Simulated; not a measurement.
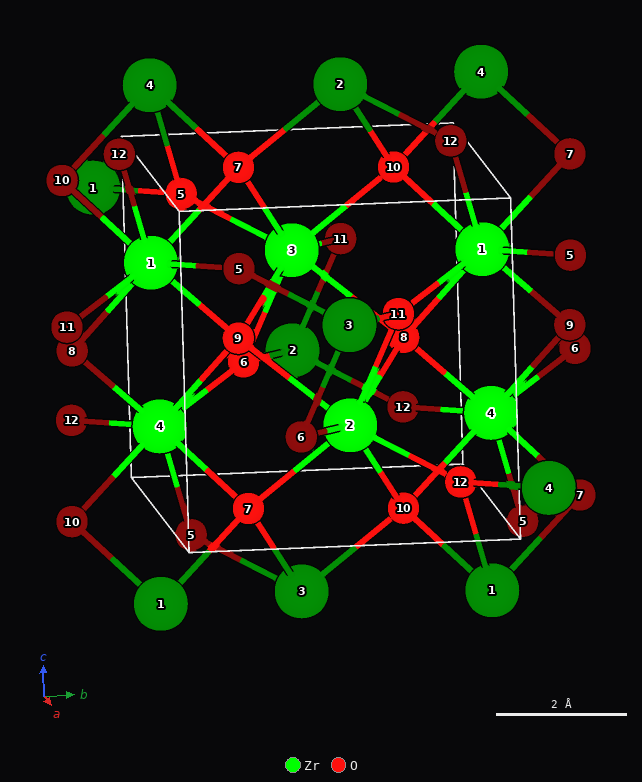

*The structure (ball-and-stick view of the cell of the calculation, seen slightly off an axis; neighbours outside the cell are drawn fainter; atoms are numbered from 1 in the order of the input). An atom can appear more than once, as a periodic image.*

Near neighbours in the periodic cell (some may lie outside the picture): Zr has 7 O at 2.05 to 2.25 Å; O has 3 Zr at 2.05 to 2.15 Å; O has 4 Zr at 2.15 to 2.25 Å.

## Single-point calculation of ZrO2

ZrO2 (P2₁/c, 12 atoms in the cell), computed with DFT PBEsol, scalar-relativistic, plane waves, PAW, no spin polarisation.

The structure derives from a Materials Project entry. It belongs to a series of runs on one base structure; here: band edges sought over the zone. Figures and captions count atoms from 1; the log counts them from 0 in places.

Input file:
```yaml
crystal:
  lattice:
    - [5.1282204341, 0.0, -0.0073855972]
    - [0.0, 5.2112696241, 0.0]
    - [-0.8770311461, 0.0, 5.2223046009]
  atoms:
    - { symbol: Zr, position: [0.7228105545, 0.9567594704, 0.7906139664] }
    - { symbol: Zr, position: [0.7228105545, 0.5432405296, 0.2906139664] }
    - { symbol: Zr, position: [0.2771894455, 0.4567594704, 0.7093860336] }
    - { symbol: Zr, position: [0.2771894455, 0.0432405296, 0.2093860336] }
    - { symbol: O, position: [0.0700315796, 0.1634255327, 0.8412436095] }
    - { symbol: O, position: [0.0700315796, 0.3365744673, 0.3412436095] }
    - { symbol: O, position: [0.5513872824, 0.2577276856, 0.0203395994] }
    - { symbol: O, position: [0.4486127176, 0.7577276856, 0.4796604006] }
    - { symbol: O, position: [0.5513872824, 0.2422723144, 0.5203395994] }
    - { symbol: O, position: [0.4486127176, 0.7422723144, 0.9796604006] }
    - { symbol: O, position: [0.9299684204, 0.6634255327, 0.6587563905] }
    - { symbol: O, position: [0.9299684204, 0.8365744673, 0.1587563905] }
basis:
  ecutwfc: 420
  xc_grid: 2
kpoints:
  mp_grid: { grid: [6, 6, 6] }
  band_path: { path: [VBM, CBM], npoints: 2 }
hamiltonian:
  xc: pbesol
scf:
  occupations: { method: gaussian, width: 0.01 }
output:
  forces: true
  stress: true
  eigenvalues: true
```

Launch command:
```bash
dft run input.yaml --threads 4 --pin off --max-ram 10240MiB --backend cpu --events-out ev --progress --plain --runs-dir out
```

What the program printed:
```
Engine: dft, aarch64-unknown-linux-gnu
Pseudopotentials: kind: paw
Pseudopotential: Zr, paw, valence charge 12, recommended cutoff 420 eV (normal), Zr.paw
Pseudopotential: O, paw, valence charge 6, recommended cutoff 420 eV (normal), O.paw
Functional definition: PBEsol
  exchange = pbesol_x
  correlation = pbesol_c
Crystal: 12 atoms, lattice volume = 139.530 Å³
Basis set: ecut = 420 eV, 2735 PW (Γ), exchange–correlation on 72×72×72 points (8 copies of the dense FFT grid, shifted against one another)
Bands: 60, of which v1, the nominal top of the filled ones, is band 48 counted from 1 (47 counted from 0)
Symmetry: 4 space group operations
Space group: P21/c (ITA 14), of the structure as read, at distance tolerance 5.2e-5 Å
k-points: 80 of 216
Non-local potential: Zr, projectors of the file, l = 0: 3, l = 1: 2, l = 2: 2, l = 3: 2
Non-local potential: O, projectors of the file, l = 0: 2, l = 1: 2, l = 2: 1
PAW form: soft (Blöchl's): semilocal exchange-correlation on the pseudo side does not see the compensation charge
PAW frozen core: Zr, regenerated for the run's functional, and the local potential with it (the file was generated under x = pbe(κ = 0.804, μ = 0.2195149727645171), c = pbe(β = 0.06672455060314922))
PAW frozen core: O, regenerated for the run's functional, and the local potential with it (the file was generated under x = pbe(κ = 0.804, μ = 0.2195149727645171), c = pbe(β = 0.06672455060314922))
PAW one-centre angular grid: Zr, 590 points (default); XC on 64 Gauss nodes
PAW one-centre angular grid: O, 110 points (default); XC on 64 Gauss nodes
Initial density: superposition of atomic densities (neutral atoms: chi_scale 0, normalization atom), corrected by the library's trained network
Initial wavefunctions: pseudopotential atomic-orbital guess
Functional: x = pbesol(κ = 0.804, μ = 0.12345679012345678), c = pbesol(β = 0.046)
SCF iter   1: F=—  HF=-21023.183260 eV  |F-HF|=—  |Δ(HF+E_count)|=         —  Δρ=1.86e-2  dr2=3.96e-1  ethr=1.77e-3  ⟨swp⟩=5.3  Hψ=17873  notcnv=0  defer=75
preconditioner: auto → Resta (q_TF=auto, 2.563 Å⁻¹)  ε∞=4.1  [insulator: Δε(μ)=3.398 eV  Ē_g=16.616 eV  σ=0.010 eV  W_gap=1.00  n_scr=34 (ndim 8)  ℏωp=29.5 eV  f_vac=0.027  D(μ)=0.00/eV (n_scr^D=0)  ε∞_Penn≈4.1]
SCF iter   2: F=—  HF=-21023.092661 eV  |F-HF|=—  |Δ(HF+E_count)|=   9.06e-2  Δρ=4.94e-3  dr2=2.14e-2  ethr=4.13e-4  ⟨swp⟩=2.0  Hψ=8255  notcnv=0  defer=473
SCF iter   3: F=—  HF=-21023.088659 eV  |F-HF|=—  |Δ(HF+E_count)|=   4.00e-3  Δρ=1.79e-3  dr2=2.68e-3  ethr=2.23e-5  ⟨swp⟩=2.0  Hψ=6987  notcnv=0  defer=473
SCF iter   4: F=—  HF=-21023.088916 eV  |F-HF|=—  |Δ(HF+E_count)|=   2.57e-4  Δρ=3.98e-4  dr2=2.08e-4  ethr=2.79e-6  ⟨swp⟩=2.0  Hψ=7895  notcnv=0  defer=473
SCF iter   5: F=—  HF=-21023.088920 eV  |F-HF|=—  |Δ(HF+E_count)|=   4.06e-6  Δρ=1.89e-4  dr2=4.69e-5  ethr=2.17e-7  ⟨swp⟩=2.0  Hψ=6887  notcnv=0  defer=473
SCF iter   6: F=—  HF=-21023.088909 eV  |F-HF|=—  |Δ(HF+E_count)|=   1.05e-5  Δρ=3.82e-5  dr2=2.37e-6  ethr=4.88e-8  ⟨swp⟩=2.0  Hψ=6545  notcnv=0  defer=473
SCF iter   7: F=—  HF=-21023.088911 eV  |F-HF|=—  |Δ(HF+E_count)|=   1.94e-6  Δρ=9.54e-6  dr2=1.69e-7  ethr=2.47e-9  ⟨swp⟩=2.0  Hψ=6219  notcnv=0  defer=473
SCF iter   8: F=-21023.088912 eV  HF=-21023.088912 eV  |F-HF|=3.62e-9  |Δ(HF+E_count)|=   1.55e-7  Δρ=2.17e-6  dr2=7.32e-9  ethr=1.04e-10  ⟨swp⟩=10.9  Hψ=18677  notcnv=0
SCF 1 converged in 8 iterations: F = -21023.088912 eV  dr2 = 7.32e-9
  greatest PAW one-centre occupation: 0.996 electrons in one spin orbital (limit 2), on the Zr atom at site 3 (counted from 0), in its partial waves of l = 0
```

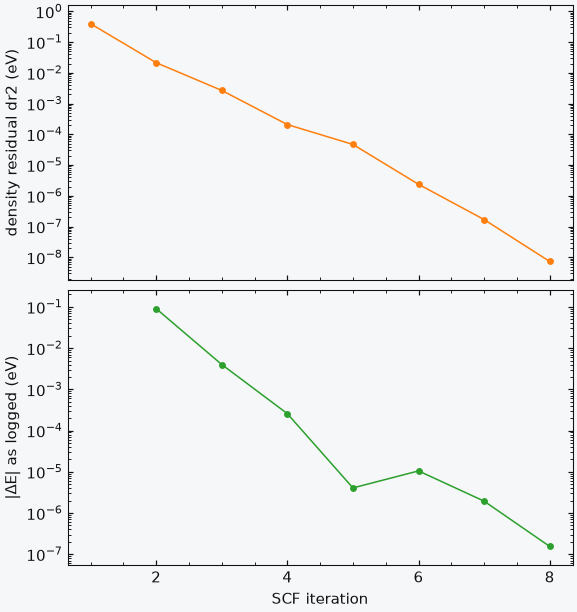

*Convergence of the self-consistent field: density residual dr2 and size of the energy change against the SCF iteration.*

The residual falls at every step.

```
NSCF: frozen V_eff on 80 k-points
NSCF: frozen V_eff on 80 k-points
NSCF: frozen V_eff on 80 k-points
NSCF: frozen V_eff on 76 k-points
NSCF: frozen V_eff on 16 k-points
NSCF: frozen V_eff on 27 k-points
NSCF: frozen V_eff on 19 k-points
NSCF: frozen V_eff on 7 k-points
NSCF: frozen V_eff on 3 k-points
SCF converged after 8 iterations
Free energy (F): -21023.088912 eV
Harris-Foulkes:  -21023.088912 eV  (|F-HF|=3.62e-9)
Internal energy: -21023.088912 eV  (E = F + TS)
E sigma→0 (E₀):  -21023.088912 eV
Fermi energy:    12.289866 eV
--- Per-component energies (eV) ---
  E_band       = -360.422940
  E_kinetic    = 2745.972557
  E_local      = -5048.251806  (includes V_loc(G=0)·N_el)
  E_nonlocal   = 694.881794
  E_hartree    = 1686.696083
  E_xc         = -1233.838196
  E_vxc        = -1521.322452  (∫ρ·V_xc dr)
  E_paw        = -12814.317258  (= ΣΔE_a)
  E_vpaw       = -605.116447  (= ΣTr[D̂ρ^β])
  E_aug_tail   = 0.019863  (compensation charges beyond the density's cutoff)
  E_ewald      = -7055.197134
  E_core_change = 0.945185  (= ΣΔE_core)
  E_smearing   = -0.000000  (= −TS)
  E_closure    = -0.000000  (closes the sum)
  Σ components = -21023.088912   (vs F -21023.088912, Δ=0.00e0)
--- Forces (eV/Å), atoms counted from 1 ---
  atom   1  Zr     0.00022725    -0.00031414    -0.00013496
  atom   2  Zr     0.00022725     0.00031414    -0.00013496
  atom   3  Zr    -0.00022725    -0.00031414     0.00013496
  atom   4  Zr    -0.00022725     0.00031414     0.00013496
  atom   5  O      0.00106026     0.00066215    -0.00019716
  atom   6  O      0.00106026    -0.00066215    -0.00019716
  atom   7  O      0.00030208    -0.00001321    -0.00019685
  atom   8  O     -0.00030208    -0.00001321     0.00019685
  atom   9  O      0.00030208     0.00001321    -0.00019685
  atom  10  O     -0.00030208     0.00001321     0.00019685
  atom  11  O     -0.00106026     0.00066215     0.00019716
  atom  12  O     -0.00106026    -0.00066215     0.00019716
  max |Σ_I F_I| component: 4.34e-19 eV/Å
--- Stress (GPa, compression-positive) ---
       -0.009008       0.000000       0.001369
        0.000000       0.001230       0.000000
        0.001369       0.000000      -0.012402
  P = ⅓ Tr σ = -0.0067 GPa (-0.067 kbar)
--- Band table (eV; the first three rows and the last of 80) ---
  k-point 0: bands = ["-36.8388", "-36.7710", "-36.7631", "-36.7611", "-15.5758", "-15.5125", "-15.5103", "-15.1440", "-15.0506", "-14.9981", "-14.9287", "-14.8953", "-14.8545", "-14.8217", "-14.7767", "-14.6935", "-7.0732", "-6.0612", "-5.8860", "-5.7853", "-5.2393", "-5.1174", "-4.9009", "-4.7775", "5.3671", "5.3947", "5.8937", "6.0240", "6.0330", "6.3986", "7.2332", "7.3812", "7.6400", "7.8234", "7.9324", "7.9988", "8.6035", "8.6576", "8.6662", "8.7141", "8.8821", "9.3361", "9.3746", "9.6590", "9.8446", "9.9967", "10.3182", "10.4959", "14.4822", "14.8837", "15.1747", "15.4449", "15.5003", "15.9361", "16.1382", "16.3536", "16.4538", "16.9545", "16.9555", "17.1793"]
  k-point 1: bands = ["-36.8340", "-36.7743", "-36.7631", "-36.7624", "-15.5505", "-15.4847", "-15.4665", "-15.1786", "-15.0964", "-14.9709", "-14.9240", "-14.9139", "-14.8558", "-14.8166", "-14.7832", "-14.7436", "-6.9557", "-6.0301", "-5.8829", "-5.7526", "-5.2734", "-5.1735", "-4.9677", "-4.8061", "5.4569", "5.5050", "5.9545", "6.0859", "6.2127", "6.4957", "7.1422", "7.3733", "7.5277", "7.7126", "7.9544", "8.1089", "8.3107", "8.5383", "8.6695", "8.8406", "8.8964", "9.1530", "9.3224", "9.6909", "9.7663", "9.9641", "10.2234", "10.3985", "14.5259", "14.8821", "14.9999", "15.4132", "15.7164", "15.9335", "16.2715", "16.3088", "16.5808", "16.7773", "17.1915", "17.2735"]
  k-point 2: bands = ["-36.8211", "-36.7861", "-36.7635", "-36.7633", "-15.4762", "-15.4135", "-15.3511", "-15.2410", "-15.2084", "-14.9880", "-14.9205", "-14.9095", "-14.8709", "-14.8428", "-14.8093", "-14.7988", "-6.6398", "-5.9505", "-5.8725", "-5.8423", "-5.3108", "-5.2025", "-5.1165", "-4.9093", "5.6401", "5.8766", "6.0501", "6.2619", "6.6596", "6.8122", "6.9157", "7.1488", "7.1636", "7.8116", "7.8851", "7.9661", "8.1440", "8.2726", "8.5333", "8.7336", "8.9879", "9.0618", "9.2102", "9.4994", "9.8817", "9.9255", "10.0053", "10.1637", "14.6090", "14.8477", "14.9458", "15.2080", "15.9477", "15.9706", "16.4310", "16.4313", "16.6362", "16.6929", "17.2633", "17.5580"]
  k-point 79: bands = ["-36.7926", "-36.7926", "-36.7742", "-36.7742", "-15.5416", "-15.5416", "-15.4769", "-15.4769", "-14.9274", "-14.9274", "-14.8548", "-14.8548", "-14.8371", "-14.8371", "-14.7606", "-14.7606", "-6.3584", "-6.3584", "-6.0913", "-6.0913", "-5.0441", "-5.0441", "-4.9101", "-4.9101", "6.1360", "6.1360", "6.4332", "6.4332", "6.6438", "6.6438", "7.0331", "7.0331", "7.7125", "7.7125", "7.8196", "7.8196", "8.2606", "8.2606", "8.3634", "8.3634", "9.0067", "9.0067", "9.2824", "9.2824", "9.4603", "9.4603", "9.8271", "9.8271", "14.5793", "14.5793", "15.1389", "15.1389", "15.5088", "15.5088", "15.9129", "15.9129", "16.7919", "16.7919", "16.7953", "16.7953"]
```

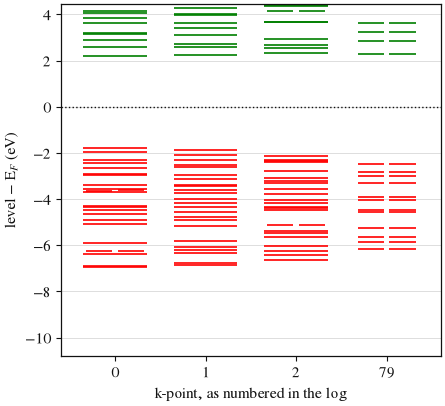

*Kohn–Sham levels near the Fermi level (dotted) at the few k-points that the log prints; levels within 0.02 eV of each other stand side by side.*

Among these points the highest filled and lowest empty levels are 3.99 eV apart; the gap on the full mesh, 3.59 eV, has an edge at a point that isn't printed.

Results in brief:

| quantity | value |
| --- | --- |
| outcome | converged |
| space group (tolerance 0.01 Å) | P2₁/c (14) |
| electrons treated | 96 |
| free energy | −21023.0889 eV |
| Fermi energy | 12.290 eV |
| gap on the k-point mesh | 3.59 eV |
| gap on the band path | 3.59 eV |
| pressure | −0.01 GPa |
| largest force (length of the vector) | 0.001 eV/Å |
| hardware | 4 threads of Arm Neoverse V1, 24 GiB of memory available, shared host |
| wall time | 41 s (CPU time 2.7 min) |
| peak memory | 0.81 GiB |
